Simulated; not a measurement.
**MoS₂: single-point calculation (part 3 of 3)**

MoS₂ (slab, 6 atoms in the cell); DFT, PBE, dispersion d3bj, plane waves, PAW, PAW set soft_1, no spin polarisation; cutoff 420 eV, 1×1×1 k-mesh, Gaussian smearing of 0.1 eV. The structure derives from an entry of the Crystallography Open Database. Some settings of this run were made unusual or wrong on purpose.

## Log, continued
```
SCF iter  43: F=—  HF=-13502.975111 eV  |F-HF|=—  |Δ(HF+E_count)|=   3.65e-9  Δρ=2.09e-5  dr2=1.78e-5  ethr=3.35e-9  p=0.000 e·Å  D=2.00e-5 V/Å  ΔV_dip=-0.00 eV  dr2_dipole=9.88e-6  V_vac-E_F(+/−)=6.86/6.86 eV  ⟨swp⟩=1.0  Hψ=32  notcnv=0  recentre
SCF iter  44: F=—  HF=-13502.975111 eV  |F-HF|=—  |Δ(HF+E_count)|=   1.02e-8  Δρ=1.47e-5  dr2=8.38e-6  ethr=3.35e-9  p=0.000 e·Å  D=2.10e-5 V/Å  ΔV_dip=-0.00 eV  dr2_dipole=4.23e-6  V_vac-E_F(+/−)=6.86/6.86 eV  ⟨swp⟩=1.0  Hψ=32  notcnv=0
SCF iter  45: F=—  HF=-13502.975111 eV  |F-HF|=—  |Δ(HF+E_count)|=   2.02e-8  Δρ=9.57e-6  dr2=1.39e-6  ethr=3.35e-9  p=0.000 e·Å  D=3.09e-5 V/Å  ΔV_dip=-0.00 eV  dr2_dipole=8.91e-7  V_vac-E_F(+/−)=6.86/6.86 eV  ⟨swp⟩=1.0  Hψ=32  notcnv=0
SCF iter  46: F=—  HF=-13502.975111 eV  |F-HF|=—  |Δ(HF+E_count)|=   6.67e-9  Δρ=9.19e-6  dr2=1.70e-6  ethr=2.68e-9  p=0.000 e·Å  D=1.09e-5 V/Å  ΔV_dip=-0.00 eV  dr2_dipole=9.52e-7  V_vac-E_F(+/−)=6.86/6.86 eV  ⟨swp⟩=1.0  Hψ=32  notcnv=0
SCF iter  47: F=—  HF=-13502.975111 eV  |F-HF|=—  |Δ(HF+E_count)|=  9.44e-10  Δρ=6.20e-6  dr2=2.21e-7  ethr=2.68e-9  p=-0.000 e·Å  D=-2.40e-6 V/Å  ΔV_dip=0.00 eV  dr2_dipole=7.36e-8  V_vac-E_F(+/−)=6.86/6.86 eV  ⟨swp⟩=1.0  Hψ=32  notcnv=0
SCF iter  48: F=—  HF=-13502.975111 eV  |F-HF|=—  |Δ(HF+E_count)|=   2.82e-9  Δρ=5.01e-6  dr2=1.75e-7  ethr=4.25e-10  p=0.000 e·Å  D=5.84e-6 V/Å  ΔV_dip=-0.00 eV  dr2_dipole=5.54e-8  V_vac-E_F(+/−)=6.86/6.86 eV  ⟨swp⟩=1.0  Hψ=32  notcnv=0
SCF iter  49: F=—  HF=-13502.975111 eV  |F-HF|=—  |Δ(HF+E_count)|=   2.73e-9  Δρ=8.35e-6  dr2=3.65e-6  ethr=3.37e-10  p=0.000 e·Å  D=1.67e-6 V/Å  ΔV_dip=-0.00 eV  dr2_dipole=2.09e-6  V_vac-E_F(+/−)=6.86/6.86 eV  ⟨swp⟩=1.0  Hψ=32  notcnv=0  recentre
SCF iter  50: F=—  HF=-13502.975111 eV  |F-HF|=—  |Δ(HF+E_count)|=   1.45e-8  Δρ=5.82e-6  dr2=1.09e-6  ethr=3.37e-10  p=-0.000 e·Å  D=-7.23e-6 V/Å  ΔV_dip=0.00 eV  dr2_dipole=5.47e-7  V_vac-E_F(+/−)=6.86/6.86 eV  ⟨swp⟩=1.0  Hψ=32  notcnv=0
SCF iter  51: F=—  HF=-13502.975111 eV  |F-HF|=—  |Δ(HF+E_count)|=   4.06e-9  Δρ=5.12e-6  dr2=1.17e-6  ethr=3.37e-10  p=-0.000 e·Å  D=-4.77e-6 V/Å  ΔV_dip=0.00 eV  dr2_dipole=6.25e-7  V_vac-E_F(+/−)=6.86/6.86 eV  ⟨swp⟩=1.0  Hψ=32  notcnv=0
SCF iter  52: F=-13502.975111 eV  HF=-13502.975111 eV  |F-HF|=3.97e-8  |Δ(HF+E_count)|=   1.02e-8  Δρ=2.05e-6  dr2=4.20e-8  ethr=1.92e-10  p=0.000 e·Å  D=4.59e-6 V/Å  ΔV_dip=-0.00 eV  dr2_dipole=1.09e-8  V_vac-E_F(+/−)=6.86/6.86 eV  ⟨swp⟩=4.0  Hψ=122  notcnv=0
SCF 1 converged in 52 iterations: F = -13502.975111 eV  dr2 = 4.20e-8
  greatest PAW one-centre occupation: 0.999 electrons in one spin orbital (limit 2), on the Mo atom at site 1 (counted from 0), in its partial waves of l = 0
```

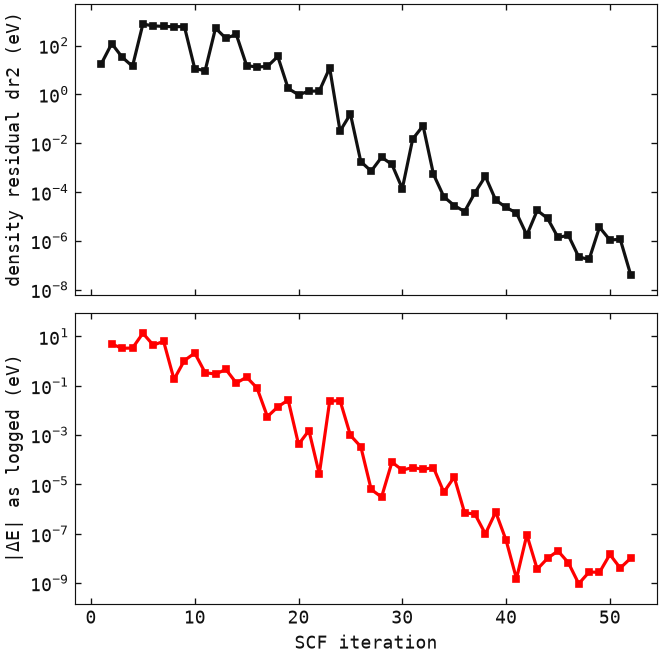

**Figure 1.** Convergence of the self-consistent field: density residual dr2 and size of the energy change against the SCF iteration. The residual falls unevenly and jumps up by a factor of two or more 13 times on the way down.

```
SCF converged after 52 iterations
Free energy (F): -13502.975111 eV
Harris-Foulkes:  -13502.975111 eV  (|F-HF|=3.97e-8)
Internal energy: -13502.636669 eV  (E = F + TS)
E sigma→0 (E₀):  -13502.805890 eV
Entropy (-TS):   -0.338442 eV (-56.407 meV/atom)
Fermi energy:    2.551301 eV
Dipole field:    D = 0.000144 V/Å  (p = 0.000162 e·Å, saw-weighted, corrected)
Work function:   Φ+ = 6.8605 eV   Φ− = 6.8639 eV
Levels:          The Fermi level and band energies are counted from a zero that moves with the ramp; work functions are not
--- Per-component energies (eV) ---
  E_band       = -695.920401
  E_kinetic    = 1318.098474
  E_local      = -30262.895673  (includes V_loc(G=0)·N_el)
  E_nonlocal   = 433.621808
  E_hartree    = 14476.802347
  E_xc         = -713.742767
  E_vxc        = -777.083328  (∫ρ·V_xc dr)
  E_paw        = -8859.770553  (= ΣΔE_a)
  E_vpaw       = -361.261790  (= ΣTr[D̂ρ^β])
  E_aug_tail   = 0.000092  (compensation charges beyond the density's cutoff)
  E_efield     = 0.000000  (sawtooth field / dipole correction)
  E_vefield    = 0.000000  (∫n·V_field dr)
  E_ewald      = 10107.381326
  E_disp       = -2.131723  (pairwise vdW)
  E_smearing   = -0.338442  (= −TS)
  E_closure    = 0.000000  (closes the sum)
  Σ components = -13502.975111   (vs F -13502.975111, Δ=0.00e0)
--- Forces (eV/Å), atoms counted from 1 ---
  atom   1  S      0.00697961     0.00402968     0.27326371
  atom   2  Mo    -0.01253136    -0.00723499    -0.04247245
  atom   3  S     -0.00913589    -0.00527461    -0.51272681
  atom   4  S      0.00904682     0.00522318     0.51267133
  atom   5  Mo     0.01270924     0.00733768     0.04249594
  atom   6  S     -0.00708178    -0.00408867    -0.27318170
  max |Σ_I F_I| component: 5.00e-5 eV/Å
--- Band table (eV) ---
  k-point 0: bands = ["-57.7804", "-57.7803", "-31.9758", "-31.9758", "-31.7823", "-31.7823", "-31.7813", "-31.7813", "-12.2238", "-12.1765", "-11.1969", "-11.1265", "-3.4558", "-3.2062", "-0.4938", "-0.4934", "-0.4922", "-0.4911", "-0.4100", "0.1819", "1.8998", "2.2774", "2.4911", "2.4954", "2.5001", "2.5038", "2.6041", "2.6045", "2.6051", "2.6057", "6.1585", "6.1624"]
```

This output came from the following input.

## The input
```yaml
crystal:
  lattice:
    - [3.1346592718, 0.0, 0.0]
    - [-1.5673296359, 2.7146945616, 0.0]
    - [0.0, 0.0, 23.9375765674]
  atoms:
    - { symbol: S, position: [0.0, 0.0, 0.1879889548] }
    - { symbol: Mo, position: [0.6666666667, 0.3333333333, 0.2552219154] }
    - { symbol: S, position: [0.3333333333, 0.6666666667, 0.322454876] }
    - { symbol: S, position: [0.6666666667, 0.8333333333, 0.4745170528] }
    - { symbol: Mo, position: [1.3333333333, 1.1666666667, 0.5417500134] }
    - { symbol: S, position: [1.0, 1.5, 0.608982974] }
basis:
  ecutwfc: 420
kpoints:
  mp_grid: { grid: [1, 1, 1] }
hamiltonian:
  xc: pbe
  pseudopotentials: { kind: paw, paw: { folder: soft_1 } }
  dispersion: d3bj
scf:
  occupations: { method: gaussian, width: 0.1 }
  max_iter: 100
output:
  forces: true
  eigenvalues: true
efield:
  axis: 3
  dipole_correction: true
  ramp_width: 0.04
```

Launch command:
```bash
dft run input.yaml --threads 1 --pin off --max-ram 3072MiB --backend cpu --events-out ev --progress --plain --runs-dir out
```

## Outcome

| quantity | value |
| --- | --- |
| outcome | converged |
| electrons treated | 52 |
| free energy | −13502.9751 eV |
| Fermi energy | 2.551 eV |
| gap on the k-point mesh | 0.10 eV |
| largest force (length of the vector) | 0.513 eV/Å |
| hardware | 1 thread of Intel Xeon (Sapphire Rapids), 32 GiB of memory available, shared host |
| wall time | 3.3 s |
| peak memory | 0.39 GiB |

A setting was made wrong on purpose: one k-point for a small cell (`kpoints.mp_grid.grid`). One point cannot sample the zone of a small cell. The run converged all the same; its numbers are those of the faulty input and shouldn't be used.
